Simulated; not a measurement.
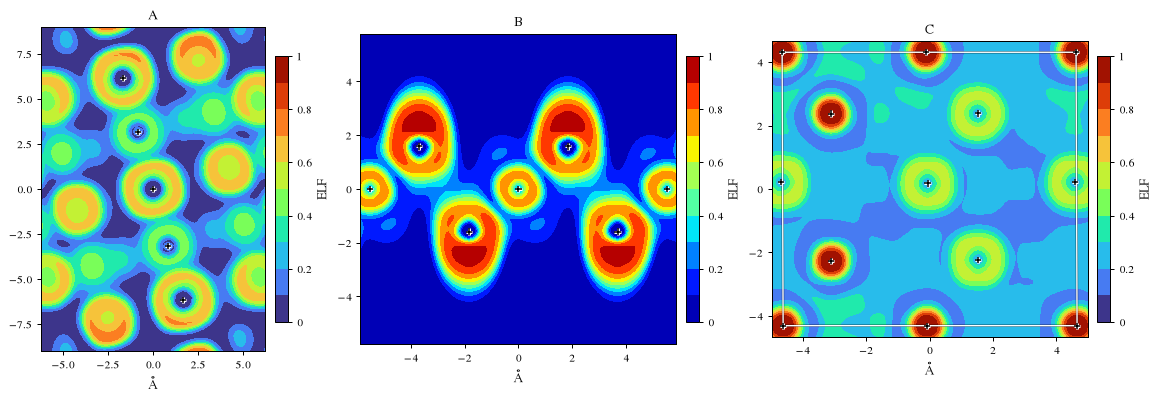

The ELF of 3 systems, each on a plane through atoms (crosses mark nuclei in the plane).

Level of theory: DFT PBE, scalar-relativistic, plane waves, PAW.

System 1: Bi2Te3, the (101̄) plane of the calculation cell. Space group R-3m; a cell that goes back to a database of computed crystals (as listed there, or changed since), not necessarily the ambient phase.

```
Bi Te
1.0
    11.11654   -3.85088    0.00000
     2.22331  -11.55264    0.00000
     4.44662   -5.13451  -10.71866
Bi Te
14 21
Direct
  0.03134 0.45991 0.19169
  0.88849 0.17420 0.19169
  0.74563 0.88849 0.19169
  0.60277 0.60277 0.19169
  0.45991 0.31706 0.19169
  0.31706 0.03134 0.19169
  0.17420 0.74563 0.19169
  0.82580 0.25437 0.80831
  0.68294 0.96866 0.80831
  0.54009 0.68294 0.80831
  0.39723 0.39723 0.80831
  0.25437 0.11151 0.80831
  0.11151 0.82580 0.80831
  0.96866 0.54009 0.80831
  0.21259 0.64116 0.64795
  0.06973 0.35544 0.64795
  0.92687 0.06973 0.64795
  0.78402 0.78402 0.64795
  0.64116 0.49830 0.64795
  0.49830 0.21259 0.64795
  0.35544 0.92687 0.64795
  0.42857 0.85714 0.00000
  0.28571 0.57143 0.00000
  0.14286 0.28571 0.00000
  0.00000 0.00000 0.00000
  0.85714 0.71429 0.00000
  0.71429 0.42857 0.00000
  0.57143 0.14286 0.00000
  0.64456 0.07313 0.35205
  0.50170 0.78741 0.35205
  0.35884 0.50170 0.35205
  0.21598 0.21598 0.35205
  0.07313 0.93027 0.35205
  0.93027 0.64456 0.35205
  0.78741 0.35884 0.35205
```

System 2: CoPd, the (010) plane of the conventional cell. Space group Cm; a generated structure, not necessarily the stable one; spin-polarised.

```
CELL_PARAMETERS angstrom
8.02480 -4.63355 0.01693
-2.67633 -4.63597 0.00005
-0.01350 0.00789 -8.62008
ATOMIC_POSITIONS crystal
Co 0.17074 0.00000 0.86597
Co 0.67074 0.50000 0.86597
Co 0.41926 0.23650 0.87052
Co 0.91926 0.73650 0.87052
Co 0.16013 0.50003 0.86559
Co 0.66013 0.00003 0.86559
Co 0.41937 0.76384 0.87053
Co 0.91937 0.26384 0.87053
Co 0.33644 0.00017 0.64175
Co 0.83644 0.50017 0.64175
Co 0.33543 0.00018 0.10207
Co 0.83543 0.50018 0.10207
Co 0.08230 0.74682 0.64267
Co 0.58230 0.24682 0.64267
Co 0.08237 0.25339 0.64265
Co 0.58237 0.75339 0.64265
Pd 0.16482 0.00015 0.39142
Pd 0.66482 0.50015 0.39142
Pd 0.41460 0.24743 0.37946
Pd 0.91460 0.74743 0.37946
Pd 0.16372 0.50014 0.38633
Pd 0.66372 0.00014 0.38633
Pd 0.41460 0.75292 0.37940
Pd 0.91460 0.25292 0.37940
Pd 0.08636 0.75114 0.11155
Pd 0.58636 0.25114 0.11155
Pd 0.33547 0.50023 0.64203
Pd 0.83547 0.00023 0.64203
Pd 0.33495 0.50023 0.10751
Pd 0.83495 0.00023 0.10751
Pd 0.08644 0.24901 0.11157
Pd 0.58644 0.74901 0.11157
```

System 3: MoS2 (slab), the (110) plane of the calculation cell, a cut from vacuum to vacuum. Computed without spin polarisation.

```cif
data_structure
_symmetry_space_group_name_H-M 'P 1'
_symmetry_Int_Tables_number 1
_cell_length_a 3.1931
_cell_length_b 3.1931
_cell_length_c 29.3957
_cell_angle_alpha 90.000
_cell_angle_beta 90.000
_cell_angle_gamma 120.000
_cell_volume 259.56
loop_
_atom_site_label
_atom_site_type_symbol
_atom_site_fract_x
_atom_site_fract_y
_atom_site_fract_z
_atom_site_occupancy
Mo1 Mo 0.33333 0.66667 0.30617 1
S1 S 0.66667 0.33333 0.36004 1
S2 S 0.00000 0.00000 0.25230 1
```

Which map belongs to which system?

Panel A is system 1, Bi2Te3: the plane holds Bi and Te. Bi–Te (3.09 Å): the ELF peaks at about 0.65 in the valence shell of Te, 1.3 Å from its nucleus, and drops to about 0.35 between the two atoms. Panel B is system 3, MoS2: the plane holds Mo and S. Mo–S (2.43 Å): the ELF peaks at about 0.85 in the valence shell of S, 0.8 Å from its nucleus, and is about 0.40 at the midpoint. Panel C is system 2, CoPd: the plane holds Co and Pd. Co–Pd (2.53 Å): the ELF is about 0.25 at the midpoint; no shared electron pair shows on this line.

Wall time of the runs: PBE cell relaxation (3 atoms), 22 s; PBE single point (2 runs, 16 to 35 atoms), 20 s to 6.4 min each. They ran on 4 threads of various Arm Neoverse and Intel Xeon processors. Launch command of the longest: `dft run input.yaml --threads 4 --pin off --max-ram 9216MiB --backend cpu --events-out ev --progress --plain --runs-dir out`. Each time covers all that its run computed. The hosts were shared with other jobs. The program was a development build.
